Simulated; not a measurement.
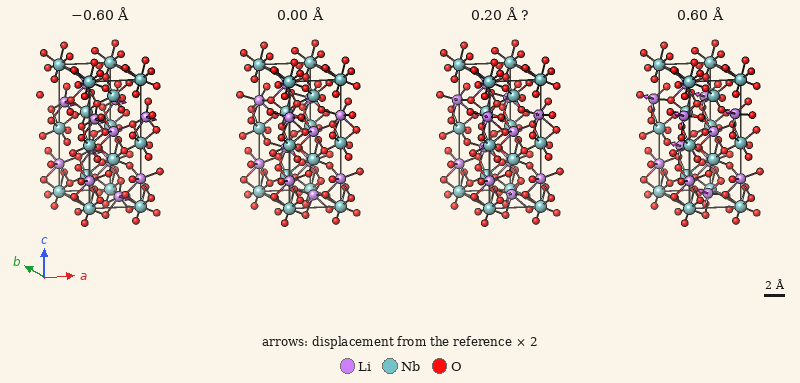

Energy scan for crystalline LiNbO$_{3}$ (R3c), in which a Li atom (one in each cell of 10 atoms) is moved towards the nearest copy of atom 8 (O) at 2.084 Å, all else fixed. Style: ball-and-stick. Shown: the conventional cell (3 times the calculation's cell), from a free direction. Purple arrows: displacements from the reference. Lengths and directions refer to the drawn axes.

Computed with DFT PBE, scalar-relativistic, plane waves, PAW. (plane-wave cutoff 420 eV; k-point mesh 6 × 6 × 6; occupations gaussian; smearing width 0.05 eV; no spin polarisation). Energies (free energies at the smearing named) are counted from the relaxed crystal.

```tsv
displacement (Å)	energy change (meV/cell)
−0.60	478
−0.40	184
−0.20	45
0.00	0
0.10	14
0.20	?
0.30	159
0.40	333
0.50	627
0.60	1108
```

### Fill in the missing row.

A straight line between the two neighbours gives 87 meV/cell. A cubic through the four nearest rows (0.00, 0.10, 0.30, 0.40) gives, with Lagrange weights, (−0.1667)(0) + (0.6667)(14) + (0.6667)(159) + (−0.1667)(333) = 60 meV/cell. The calculation gives 61 meV/cell, so the cubic is 1 meV/cell too low and the straight line 26 meV/cell too high, as the curve bends upwards here.

The whole profile:

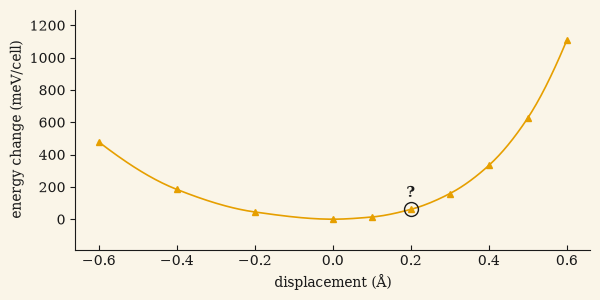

Time and hardware: 10 of the runs behind this (PBE single point; inputs of 10 atoms) took 14 to 66 s of wall time each (median 46 s), on 2 threads of Intel Xeon at 2.5 GHz (Skylake/Cascade Lake). Launch command: `dft run input.yaml --threads 2 --pin off --max-ram 5120MiB --backend cpu --events-out ev --progress --plain --runs-dir out`. The hosts were shared with other jobs. The program was a development build.
